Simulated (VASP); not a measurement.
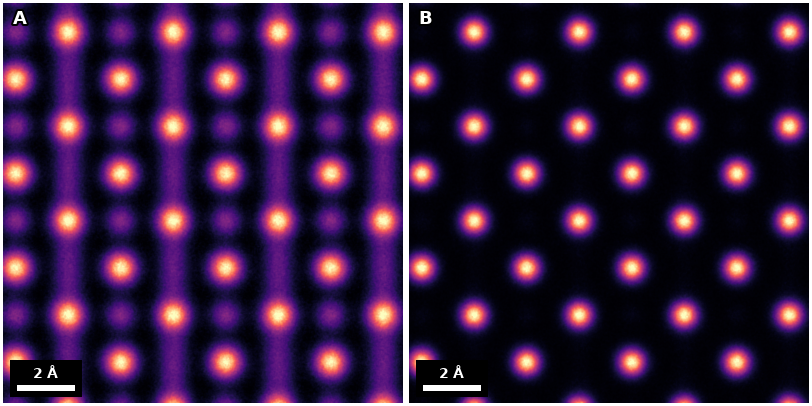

Two simulated images of the same area of Ta2O5 (Pmmm, No. 47) along [011], with a probe of 0.70 Å. One is incoherent Z contrast (Z^1.8 per atom), the other the projected potential of neutral atoms blurred by the probe (iDPC-like, thin sample). Brightness is counted from the darkest point of the image. Shot noise was added. Atomic positions: an entry of the Crystallography Open Database, as set up for an electronic-structure calculation.

Which panel is which, and how can one tell?

B is the Z-contrast image and A the potential image. The columns of 1 O per repeat reach about 2 % of the brightest peak (1 Ta) in B but about 28 % in A, mainly since the potential grows much more slowly with atomic number. The O columns show clearly in A alone.

Cost: the PBE single point behind this (7 atoms in its input) needed 2 min (wall time) on one MPI rank of Intel Xeon Platinum 8488C (Sapphire Rapids). The command was `mpirun -np 1 vasp_std > vasp.out`. The host was shared, so the time is rough.
